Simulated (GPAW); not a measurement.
```yaml
crystal:
  lattice:
    - [3.13391, 0.00000, 0.00000]
    - [-1.56695, 2.71404, 0.00000]
    - [0.00000, 0.00000, 5.41677]
  atoms:
    - { symbol: Hf, position: [0.33333, 0.66667, 0.25000] }
    - { symbol: Hf, position: [0.66667, 0.33333, 0.75000] }
    - { symbol: N, position: [0.00000, 0.00000, 0.50000] }
    - { symbol: N, position: [0.00000, 0.00000, 0.00000] }
```

Space group P6₃/mmc; a cell that goes back to a database of computed crystals (as listed there, or changed since), not necessarily the ambient phase; computed pressure about −2 GPa in this cell.

Theory: Kohn-Sham DFT of a periodic cell, PBEsol, PAW data sets made by gpaw-setup for the functional (GPAW).

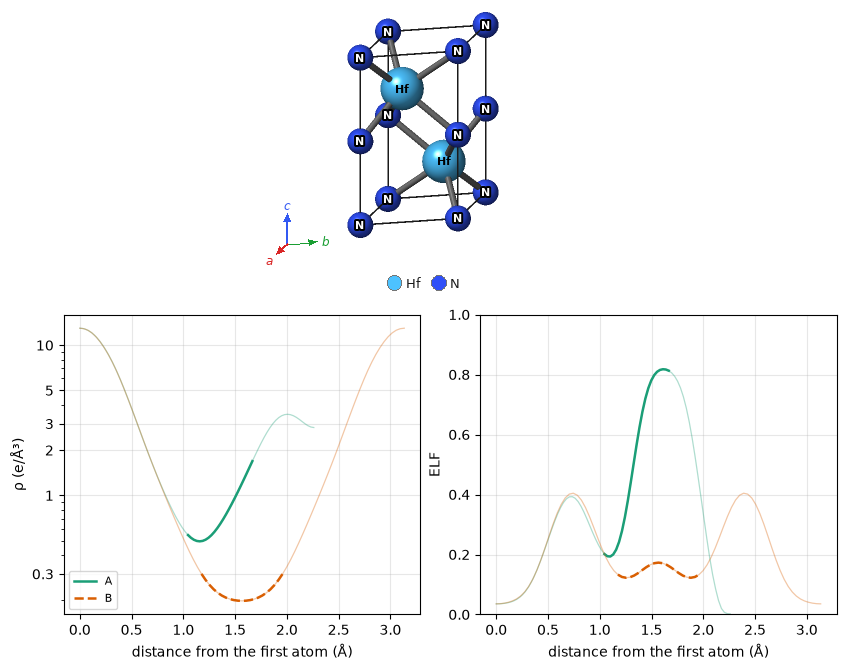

HfN. Valence pseudo-density and ELF along straight lines between neighbouring atoms. Thin, pale parts lie inside the atomic spheres. The structure is drawn too.

In a PAW calculation such maps are meaningful between the atoms, not at the nuclei.

> Which curve belongs to which contact (Hf–Hf and Hf–N)? The first atom named is at distance zero.

Curve A: Hf–N (2.26 Å): the density is about 0.5 e/Å³ at the midpoint; the ELF peaks at about 0.80 in the valence shell of N, 0.6 Å from its nucleus, and drops to about 0.20 between the two atoms: no shared electron pair shows on this line. Curve B: Hf–Hf (3.13 Å): ρ at the midpoint is about 0.2 e/Å³; the ELF is about 0.15 at the midpoint: no shared electron pair shows on this line.

Timing: the PBEsol single point behind this (4 atoms in its input) took 68 s on one thread of Intel Xeon Platinum 8488C (Sapphire Rapids). The host was shared with other jobs.
